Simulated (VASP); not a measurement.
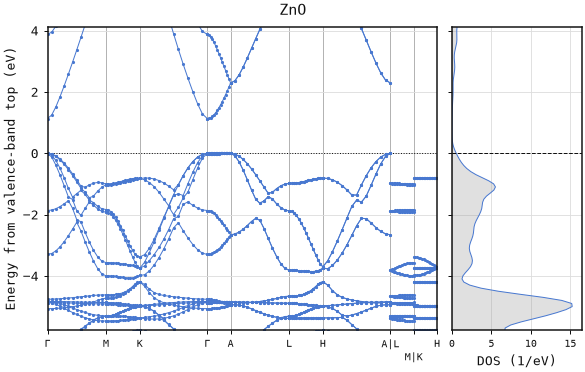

Band structure and density of states. Energies are counted from the top of the valence band. The DOS curve is built from the levels of the k mesh with Gaussians 0.55 eV wide, which also blur the band edges; ripples of that width can come from the mesh.

Q: Which Bravais lattice do the labels of the path belong to?

A: A hexagonal (primitive) lattice: the path Γ–M–K–Γ–A–L–H–A|L–M|K–H runs through the special points of its Brillouin zone.

System: ZnO, space group P6_3/mmc (No. 194), 4 atoms in the cell; a = 3.288 Å, c = 7.130 Å (hexagonal axes).

Method: r2SCAN, VASP PAW PBE potentials, release 64 (Zn, O), no spin polarisation, no spin-orbit coupling, 10×10×4 k mesh, 520 eV cutoff, Gaussian smearing of 0.02 eV (VASP).

Q: Is there a gap? Give its size, its kind and where the band edges lie.

A: A semiconductor. The gap along this path is 1.13 eV and direct: both edges lie at Γ.

Q: Where is the tallest peak of the filled states in the window?

A: Within the window shown, the tallest peak of the filled states lies 5.0 eV under the valence-band top, at about 15 states per eV and cell.

Q: What are the direct gaps at A and Γ?

A: The direct gaps are 2.30 eV at A and 1.13 eV at Γ.

Q: How many bands meet at the valence-band top?

A: Two bands meet at the valence-band top at Γ: it is doubly degenerate (spin aside). The next level lies only 0.01 eV lower.

The PAW data sets were made with another functional. LDA, GGA and most meta-GGA functionals understate gaps. The cell is at −4 GPa in this functional. The usual form of ZnO is wurtzite.

Run time: the r2SCAN band structure behind this (4 atoms in its input) took 4.1 min on one MPI rank of Intel Xeon 6975P-C (Granite Rapids). The command was `mpirun -np 1 vasp_std > vasp.out`. The host was shared with other jobs.
